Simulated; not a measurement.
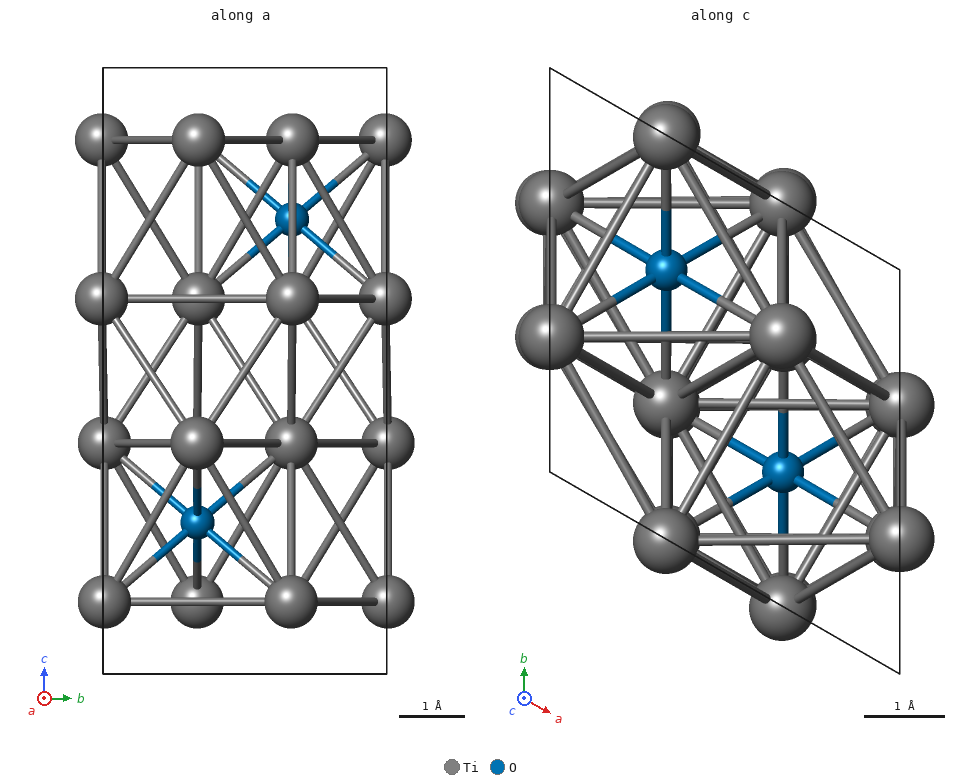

A ball-and-stick picture of a crystal structure, seen along the a axis and along the c axis. The parallelepiped is the conventional unit cell.

Ti6O, space group P-31c (No. 163), a = 5.10 Å, b = 5.10 Å, c = 9.45 Å, α = 90.00°, β = 90.00°, γ = 120.00°.

All computed values are from DFT r2SCAN, scalar-relativistic, plane waves, PAW. Settings: 500 eV cutoff, k-grid 12×12×4, Gaussian smearing of 0.1 eV, no spin polarisation.

Predict the gap.

No gap: in this calculation bands cross the Fermi level.

What pressure does the calculation give for this cell?

The computed pressure is 0.0 GPa, close to zero.

Origin of the cell: a structure as deposited in the Crystallography Open Database. Earlier steps of the study, as a rule a relaxation of our own, may have changed the cell and positions, so they can lie some per cent off the listed ones. It went into a calculation with the program.

The r2SCAN single point behind this (14 atoms in its input) took 2.2 min of wall time on 4 threads of Intel Xeon Platinum 8488C (Sapphire Rapids), with a peak memory of 3.9 GiB. The host was shared with other jobs. The program was a development build.
